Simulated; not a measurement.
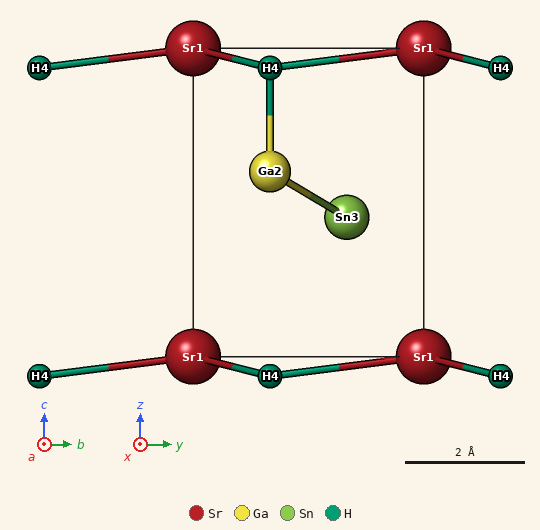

A scan of a crystal of SrGaSnH (P3m1): the ratio of the cell's length along z to its lengths across, counted as 1 for the reference, is changed at fixed volume (a c/a path), with the atoms kept at their fractional coordinates. x, y and z are the Cartesian axes of the input. The picture shows the reference cell. Style: ball-and-stick. Shown: the cell of the calculation, along the a axis.

These are results of DFT r2SCAN, scalar-relativistic, plane waves, PAW, not measurements. Set-up: plane-wave cutoff 500 eV; k-point mesh 12 × 12 × 6; occupations gaussian; smearing width 0.05 eV; no spin polarisation. Energies (free energies at the smearing named) are counted from the cell as listed in its source, which wasn't relaxed.

```
CELL_PARAMETERS angstrom
4.48290 0.00000 0.00000
-2.24145 3.88231 0.00000
0.00000 0.00000 5.19120
ATOMIC_POSITIONS crystal
Sr 0.00000 0.00000 0.00000
Ga 0.66667 0.33333 0.60060
Sn 0.33333 0.66667 0.45210
H 0.66667 0.33333 0.93660
```

### What energies does the calculation give (the relative ratio: 0.85, 0.92, 0.96, 1.00, 1.05, 1.10, 1.20)?

```
axial ratio over its reference value  ΔE (meV/atom)
                                0.85           91.0
                                0.92           24.8
                                0.96            6.3
                                1.00            0.0
                                1.05            6.9
                                1.10           28.2
                                1.20          104.9
```

Of the computed points the lowest is at the relative ratio 1.00, 0.0 meV/atom. The end points stand at 91.0 meV/atom (0.85) and 104.9 meV/atom (1.20). The unrelaxed reference is under a pressure of −1.1 GPa. The distortion keeps the space group P3m1. At the relative ratio 1.20 the cell of the drawing goes a 4.483 → 4.219 Å, b 4.483 → 4.219 Å, c 5.191 → 5.862 Å. The band gap on the mesh, 0.73 eV in the reference, closes at 1.20.

Time and hardware: 7 of the runs behind this (r2SCAN single point; inputs of 4 atoms) took 53 to 73 s of wall time each (median 59 s), on one thread of Arm Neoverse V1. Launch command: `dft run input.yaml --threads 1 --pin off --max-ram 2560MiB --backend cpu --events-out ev --progress --plain --runs-dir out`. The hosts were shared, so the times are rough. The program was a development build.
